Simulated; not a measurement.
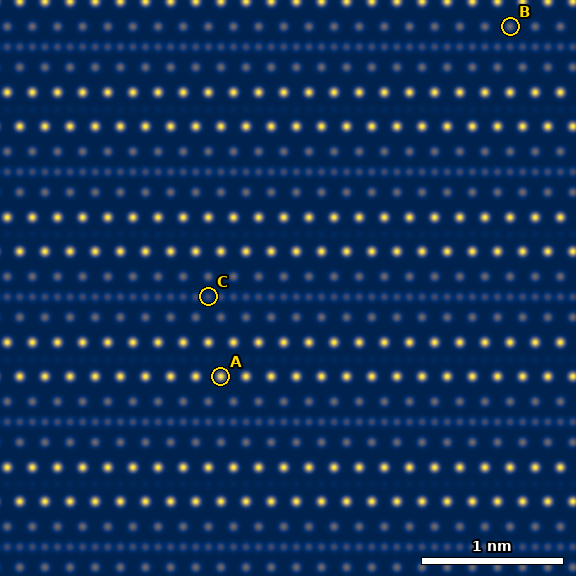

HAADF-like image of LaCrAsO (P4/nmm, No. 129) along [210]. Simulated incoherent Z contrast: every atom adds Z^1.7 spread by a probe of 0.52 Å full width; channelling and multiple scattering are left out. Structure: a calculation's starting geometry.

```
La Cr As O
1.0
     4.04120    0.00000    0.00000
     0.00000    4.04120    0.00000
     0.00000    0.00000    8.98630
La Cr As O
2 2 2 2
Direct
  0.50000 0.00000 0.13650
  0.00000 0.50000 0.86350
  0.00000 0.00000 0.50000
  0.50000 0.50000 0.50000
  0.50000 0.00000 0.66250
  0.00000 0.50000 0.33750
  0.00000 0.00000 0.00000
  0.50000 0.50000 0.00000
```

**Assign the marked columns.**

A: La (1 La per 9.04 Å along the beam; the brightest kind). B: As (1 As per 9.04 Å along the beam; about 40 % of the brightest peak). C: Cr (1 Cr per 9.04 Å along the beam; about 25 % of the brightest peak). Brightness is counted from the darkest point of the image.

The run behind this (8 atoms in its input) took 15 s (wall time) on 4 threads of Intel Xeon Gold 6455B (Sapphire Rapids), with a peak memory of 1.3 GiB. The host was shared with other jobs. The program was a development build.
